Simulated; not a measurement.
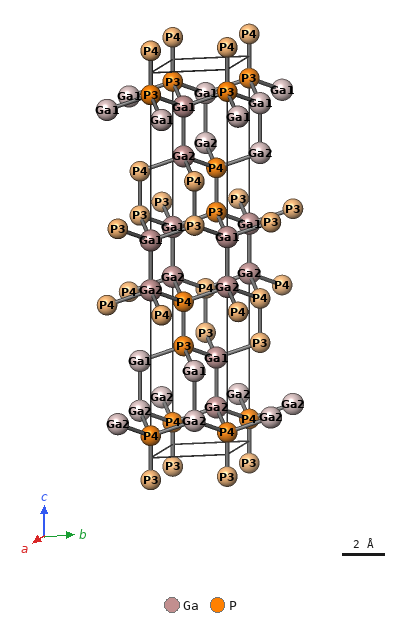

**Figure 1.** The structure (ball-and-stick view of the cell 3 times as large as that of the calculation, set on its symmetry axes, seen slightly off an axis; neighbours outside the cell are drawn fainter; atoms are numbered from 1 in the order of the input). Near neighbours in the crystal (not all of them lie inside the picture): Ga has 1 Ga at 2.44 Å and 3 P at 2.35 Å; P has 3 Ga at 2.35 Å and 1 P at 2.17 Å.

## What a change does: single-point calculation on GaP

System: GaP (R-3m, 4 atoms in the cell).
Method of the first run: Kohn-Sham DFT of a periodic cell, PBEsol, built-in PAW, no spin polarisation.

The structure derives from a Materials Project entry. Text and figures count atoms from 1; the logs count them from 0 in places.

**The input, the first run**
```yaml
crystal:
  lattice:
    - [1.9033506749, 1.0989000245, 6.299532242]
    - [-1.9033506749, 1.0989000245, 6.299532242]
    - [0.0, -2.1978000491, 6.299532242]
  atoms:
    - { symbol: Ga, position: [0.564628, 0.564628, 0.564628] }
    - { symbol: Ga, position: [0.435372, 0.435372, 0.435372] }
    - { symbol: P, position: [0.942611, 0.942611, 0.942611] }
    - { symbol: P, position: [0.057389, 0.057389, 0.057389] }
hamiltonian:
  xc: pbesol
  pseudopotentials: { kind: paw }
kpoints:
  mp_grid: { grid: [8, 8, 8] }
scf:
  occupations: { method: fermi_dirac, width: 0.05 }
output:
  forces: true
  stress: true
  eigenvalues: true
```

Launched with:
```bash
dft run input.yaml --threads 2 --pin off --max-ram 5632MiB --backend cpu --events-out ev --progress --plain --runs-dir out
```

Hardware: 2 threads of Intel Xeon @ 2.70GHz, 189 GiB of memory available, shared host.

**Output, shortened to warnings, some set-up lines, iterations and results (the first run)**
```
Basis set: ecut = 420 eV, 1533 PW (Γ), FFT grids on a1−a3, a2−a3, a3, exchange–correlation on 54×54×90 points (8 copies of the dense FFT grid, shifted against one another)
Symmetry: 12 space group operations
k-points: 65 of 512
Initial density: superposition of atomic densities (neutral atoms: chi_scale 0, normalization atom), corrected by the library's trained network
[...]
SCF iter   1: F=—  HF=-8967.603440 eV  |F-HF|=—  |Δ(HF+E_count)|=         —  Δρ=5.12e-3  dr2=5.85e-2  ethr=1.77e-3  ⟨swp⟩=6.5  Hψ=7403  notcnv=0
SCF iter   2: F=—  HF=-8967.586850 eV  |F-HF|=—  |Δ(HF+E_count)|=   1.66e-2  Δρ=2.07e-3  dr2=5.74e-3  ethr=1.62e-4  ⟨swp⟩=2.6  Hψ=2532  notcnv=0
SCF iter   3: F=—  HF=-8967.585699 eV  |F-HF|=—  |Δ(HF+E_count)|=   1.15e-3  Δρ=7.40e-4  dr2=5.37e-4  ethr=1.59e-5  ⟨swp⟩=2.0  Hψ=2600  notcnv=0
SCF iter   4: F=—  HF=-8967.585609 eV  |F-HF|=—  |Δ(HF+E_count)|=   8.99e-5  Δρ=3.83e-4  dr2=1.67e-4  ethr=1.49e-6  ⟨swp⟩=2.0  Hψ=2644  notcnv=0
SCF iter   5: F=—  HF=-8967.585633 eV  |F-HF|=—  |Δ(HF+E_count)|=   2.42e-5  Δρ=1.11e-4  dr2=1.45e-5  ethr=4.64e-7  ⟨swp⟩=2.9  Hψ=2657  notcnv=0
SCF iter   6: F=—  HF=-8967.585638 eV  |F-HF|=—  |Δ(HF+E_count)|=   5.04e-6  Δρ=2.67e-5  dr2=3.80e-7  ethr=4.02e-8  ⟨swp⟩=2.2  Hψ=2725  notcnv=0
SCF iter   7: F=-8967.585638 eV  HF=-8967.585638 eV  |F-HF|=1.80e-9  |Δ(HF+E_count)|=   3.01e-7  Δρ=5.69e-6  dr2=1.52e-8  ethr=2.78e-10  ⟨swp⟩=7.4  Hψ=7257  notcnv=0
SCF 1 converged in 7 iterations: F = -8967.585638 eV  dr2 = 1.52e-8
SCF converged after 7 iterations
Free energy (F): -8967.585638 eV
Harris-Foulkes:  -8967.585638 eV  (|F-HF|=1.80e-9)
Internal energy: -8967.585629 eV  (E = F + TS)
E sigma→0 (E₀):  -8967.585633 eV
Entropy (-TS):   -0.000010 eV (-0.002 meV/atom)
Fermi energy:    8.011986 eV
--- Per-component energies (eV) ---
  E_band       = -108.311075
  E_kinetic    = 374.718493
  E_local      = -4438.775494  (includes V_loc(G=0)·N_el)
  E_nonlocal   = 918.003996
  E_hartree    = 2055.444995
  E_xc         = -260.715687
  E_vxc        = -239.720207  (∫ρ·V_xc dr)
  E_paw        = -5004.755349  (= ΣΔE_a)
  E_vpaw       = -833.419727  (= ΣTr[D̂ρ^β])
  E_aug_tail   = -0.000232  (compensation charges beyond the density's cutoff)
  E_ewald      = -2613.324497
  E_core_change = 1.818148  (= ΣΔE_core)
  E_smearing   = -0.000010  (= −TS)
  E_closure    = 0.000000  (closes the sum)
  Σ components = -8967.585638   (vs F -8967.585638, Δ=0.00e0)
--- Forces (eV/Å), atoms counted from 1 ---
  atom   1  Ga     0.00000000     0.00000000    -0.12297173
  atom   2  Ga     0.00000000    -0.00000000     0.12297173
  atom   3  P      0.00000000     0.00000000    -0.28017630
  atom   4  P     -0.00000000    -0.00000000     0.28017630
  max |Σ_I F_I| component: 5.55e-17 eV/Å
--- Stress (GPa, compression-positive) ---
        1.503955       0.000000       0.000000
        0.000000       1.503955      -0.000000
        0.000000      -0.000000       2.790847
  P = ⅓ Tr σ = 1.9329 GPa (19.329 kbar)
```

For the second run the input was changed thus:
```diff
-    - [1.9033506749, 1.0989000245, 6.299532242]
-    - [-1.9033506749, 1.0989000245, 6.299532242]
-    - [0.0, -2.1978000491, 6.299532242]
+    - [1.9685840968, 1.1365625582, 6.5154357273]
+    - [-1.9685840968, 1.1365625582, 6.5154357273]
+    - [0.0, -2.2731251164, 6.5154357273]
```

Predict how the results change.

With the same functional and potentials, the second run lies 25.8 meV per atom higher. The pressure goes from 1.93 to −5.19 GPa. The largest force goes from 0.280 to 0.009 eV/Å. The volume per atom goes from 19.76 to 21.87 Å³. The number of SCF iterations is the same. The plane waves at Γ go from 1533 to 1725.

**Output, shortened to warnings, some set-up lines, iterations and results (the second run)**
```
Basis set: ecut = 420 eV, 1725 PW (Γ), FFT grids on a1−a3, a2−a3, a3, exchange–correlation on 54×54×96 points (8 copies of the dense FFT grid, shifted against one another)
Symmetry: 12 space group operations
k-points: 65 of 512
Initial density: superposition of atomic densities (neutral atoms: chi_scale 0, normalization atom), corrected by the library's trained network
[...]
SCF iter   1: F=—  HF=-8967.499288 eV  |F-HF|=—  |Δ(HF+E_count)|=         —  Δρ=5.07e-3  dr2=6.09e-2  ethr=1.77e-3  ⟨swp⟩=6.4  Hψ=7309  notcnv=0
SCF iter   2: F=—  HF=-8967.483115 eV  |F-HF|=—  |Δ(HF+E_count)|=   1.62e-2  Δρ=1.99e-3  dr2=5.92e-3  ethr=1.69e-4  ⟨swp⟩=2.5  Hψ=2492  notcnv=0
SCF iter   3: F=—  HF=-8967.482170 eV  |F-HF|=—  |Δ(HF+E_count)|=   9.45e-4  Δρ=7.52e-4  dr2=6.94e-4  ethr=1.64e-5  ⟨swp⟩=2.0  Hψ=2600  notcnv=0
SCF iter   4: F=—  HF=-8967.482205 eV  |F-HF|=—  |Δ(HF+E_count)|=   3.58e-5  Δρ=4.08e-4  dr2=2.15e-4  ethr=1.93e-6  ⟨swp⟩=2.0  Hψ=2621  notcnv=0
SCF iter   5: F=—  HF=-8967.482224 eV  |F-HF|=—  |Δ(HF+E_count)|=   1.89e-5  Δρ=1.13e-4  dr2=1.52e-5  ethr=5.98e-7  ⟨swp⟩=2.0  Hψ=2632  notcnv=0
SCF iter   6: F=—  HF=-8967.482240 eV  |F-HF|=—  |Δ(HF+E_count)|=   1.55e-5  Δρ=3.12e-5  dr2=5.02e-7  ethr=4.23e-8  ⟨swp⟩=2.6  Hψ=2892  notcnv=0
SCF iter   7: F=-8967.482240 eV  HF=-8967.482240 eV  |F-HF|=7.76e-9  |Δ(HF+E_count)|=   4.91e-7  Δρ=2.98e-6  dr2=7.51e-9  ethr=2.78e-10  ⟨swp⟩=7.7  Hψ=7332  notcnv=0
SCF 1 converged in 7 iterations: F = -8967.482240 eV  dr2 = 7.51e-9
SCF converged after 7 iterations
Free energy (F): -8967.482240 eV
Harris-Foulkes:  -8967.482240 eV  (|F-HF|=7.76e-9)
Internal energy: -8967.482230 eV  (E = F + TS)
E sigma→0 (E₀):  -8967.482235 eV
Entropy (-TS):   -0.000011 eV (-0.003 meV/atom)
Fermi energy:    6.765129 eV
--- Per-component energies (eV) ---
  E_band       = -144.672183
  E_kinetic    = 368.464961
  E_local      = -4571.428361  (includes V_loc(G=0)·N_el)
  E_nonlocal   = 918.009653
  E_hartree    = 2105.722539
  E_xc         = -257.460311
  E_vxc        = -235.499273  (∫ρ·V_xc dr)
  E_paw        = -5005.882466  (= ΣΔE_a)
  E_vpaw       = -835.660595  (= ΣTr[D̂ρ^β])
  E_aug_tail   = -0.000227  (compensation charges beyond the density's cutoff)
  E_ewald      = -2526.726165
  E_core_change = 1.818148  (= ΣΔE_core)
  E_smearing   = -0.000011  (= −TS)
  E_closure    = 0.000000  (closes the sum)
  Σ components = -8967.482240   (vs F -8967.482240, Δ=0.00e0)
--- Forces (eV/Å), atoms counted from 1 ---
  atom   1  Ga    -0.00000000    -0.00000000     0.00910608
  atom   2  Ga     0.00000000     0.00000000    -0.00910608
  atom   3  P      0.00000000    -0.00000000    -0.00168258
  atom   4  P     -0.00000000     0.00000000     0.00168258
  max |Σ_I F_I| component: 4.63e-18 eV/Å
--- Stress (GPa, compression-positive) ---
       -5.146524       0.000000       0.000000
        0.000000      -5.146524       0.000000
        0.000000       0.000000      -5.272565
  P = ⅓ Tr σ = -5.1885 GPa (-51.885 kbar)
```

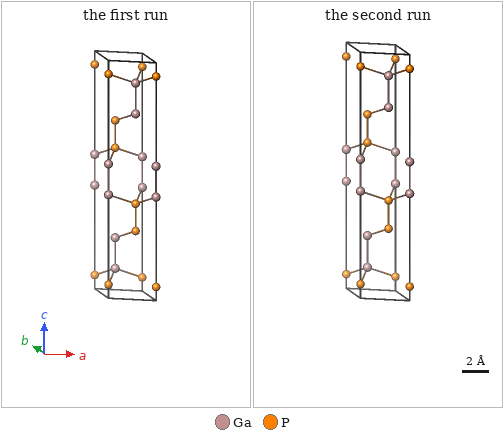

**Figure 2.** The two input geometries at one scale (ball-and-stick view of the cell 3 times as large as that of the calculation, set on its symmetry axes, seen slightly off an axis). The atoms keep their places relative to the cell (all moves are under 0.005 Å). The drawn cell changes as follows: a = b 3.807 → 3.937 Å (+3.4 %), c 18.899 → 19.546 Å (+3.4 %); the volume changes by +10.6 %. Among the contacts that change: Ga–Ga 2.443 → 2.526 Å, Ga–P 2.354 → 2.435 Å, P–P 2.169 → 2.243 Å.

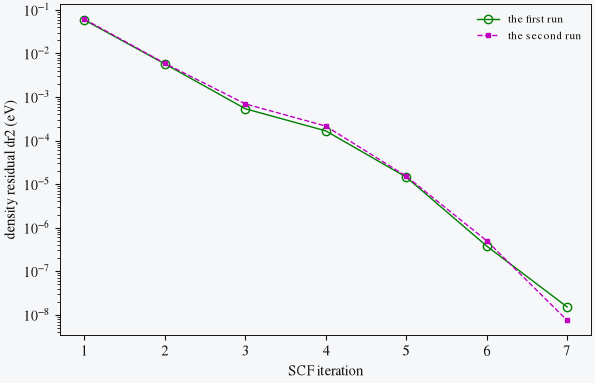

**Figure 3.** Convergence of the two runs: density residual dr2 against the SCF iteration. The first run takes 7 iterations in all, and the second run takes 7.

**The two runs side by side**

| quantity | the first run | the second run |
| --- | --- | --- |
| outcome | converged | converged |
| free energy per atom (eV) | −2241.8964 | −2241.8706 |
| gap on the mesh (eV) | 0.72 | 0.71 |
| pressure (GPa) | 1.93 | −5.19 |
| volume per atom (Å³) | 19.76 | 21.87 |
| largest force (eV/Å) | 0.280 | 0.009 |
| SCF iterations | 7 | 7 |
| irreducible k-points | 65 | 65 |
| plane waves at Γ | 1533 | 1725 |
| wall time (shared host) | 4.7 s | 3.6 s |

For the second run: The cell is under a tension of 5.2 GPa at this level, so it is not at its volume of zero pressure.
